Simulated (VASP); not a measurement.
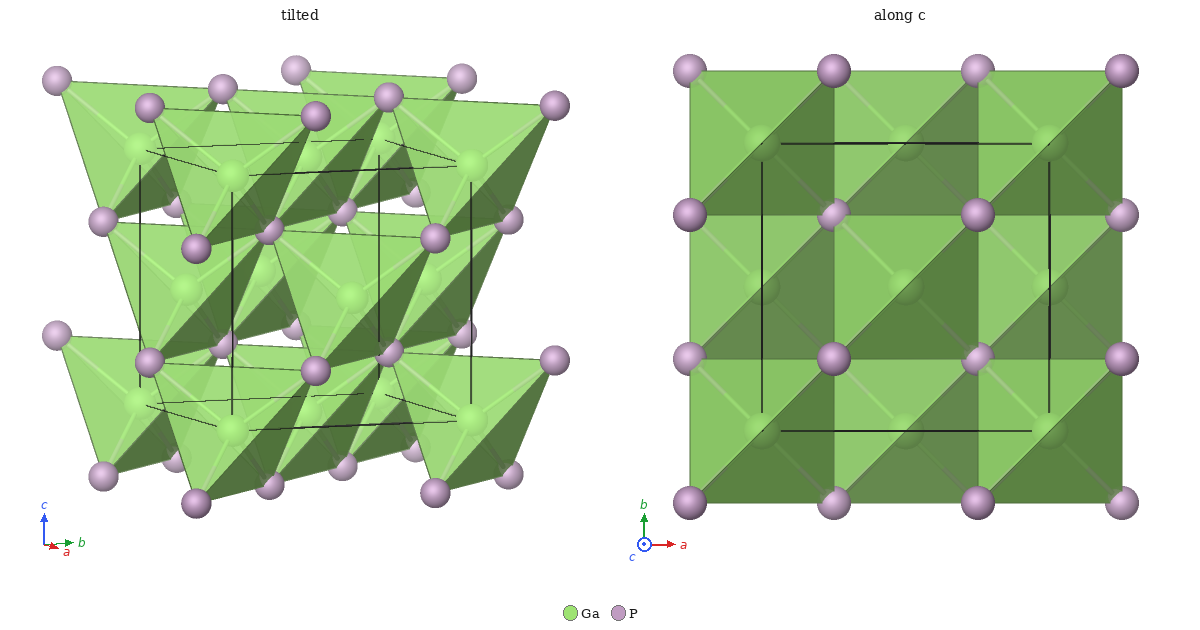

GaP, zinc blende type, space group F-43m (No. 216), a = 5.451 Å, b = 5.451 Å, c = 5.451 Å, α = 90.00°, β = 90.00°, γ = 90.00°. Polyhedral drawing of the structure, looking slightly off an axis and along the c axis. The parallelepiped is the conventional unit cell. A few atoms beyond the faces are included. This one geometry was run with nine functionals. The cell is a structure as deposited in the Crystallography Open Database.

Alike in all runs: VASP 6.6.1; cutoff 520 eV; k mesh 8 × 8 × 8 on the run's cell of 2 atoms; occupations fermi-dirac, width 0.05 eV; no spin polarisation; no spin-orbit coupling. LDA runs use LDA potentials, the others PBE ones.

| level | pressure (GPa) | gap (eV) |
| --- | --- | --- |
| PBEsol | -0.6 | 1.47 |
| SCAN | 0.0 | 1.82 |
| LDA | ? | ? |
| rSCAN | -0.2 | 1.85 |
| BLYP | 6.5 | 1.68 |
| MS2 | -0.7 | 1.89 |
| r2SCAN | 0.0 | 1.85 |
| TPSS | 1.4 | 1.64 |
| revTPSS | 0.2 | 1.55 |

Fill in the row of LDA.

Pressure -2.6 GPa; gap 1.44 eV. That is the lowest pressure of all.

Order the levels by the equilibrium volume that these pressures point to, smallest first.

LDA (-2.6 GPa), MS2 (-0.7 GPa), PBEsol (-0.6 GPa), rSCAN (-0.2 GPa), r2SCAN and SCAN (0.0 GPa), revTPSS (0.2 GPa), TPSS (1.4 GPa), BLYP (6.5 GPa). A higher pressure at one volume points to a larger equilibrium volume, as long as the bulk moduli are alike; rows a few tenths of a GPa apart can't be told apart.

Gaps are the least found on the k-mesh or band path.

Caveat: rows whose functional differs from that of their potentials carry a shift in pressure and volume, which can reorder them.

Time and hardware: 9 timed runs behind this (inputs of 2 atoms) took 42 s to 15 min of wall time each (median 4.4 min), on one MPI rank of AMD EPYC 7571 or Intel Xeon Platinum 8488C (Sapphire Rapids). Of these: LDA band structure, 42 s; BLYP band structure, 2.6 min; rSCAN band structure, 3.3 min; r2SCAN band structure, 4.4 min; MS2 band structure, 12 min; TPSS band structure, 15 min. Launch command: `mpirun -np 1 vasp_std > vasp.out`. This isn't a like-for-like benchmark. The hosts were shared with other jobs.
